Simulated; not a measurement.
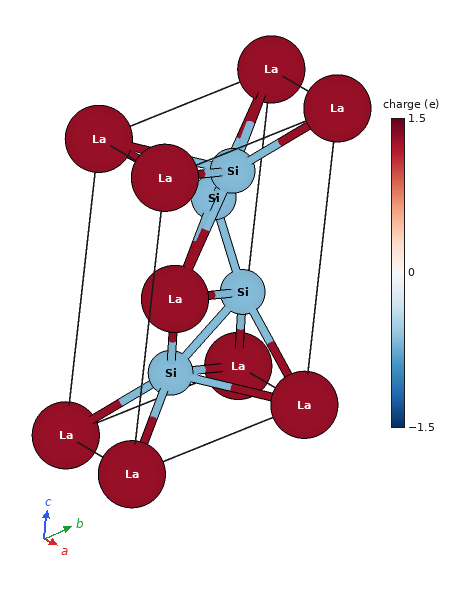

We look at a ball-and-stick model of the crystal slightly off an axis. Thin lines show the simulation cell, with boundary atoms drawn in all their periodic places. The atoms of this LaSi$_{2}$ cell are coloured by their Bader charge.

The numbers come from an electronic-structure code, DFT, PAW plane waves, PBE, using an energy cutoff of 420 eV, 6×6×4 k-mesh, cold smearing of 0.027 eV, no spin polarisation.

### Which way does the charge move?

Most positive: La; most negative: Si. Charges: about La +1.3 e; Si -0.6 e.

About the cell: it is a structure as deposited in the Crystallography Open Database, scaled to 99.8 % of the listed volume, and it is unrelaxed. An electronic-structure calculation with the program was run on it.

The run behind this (6 atoms in its input) needed 63 s on one thread (processor not recorded). The program was a development build.
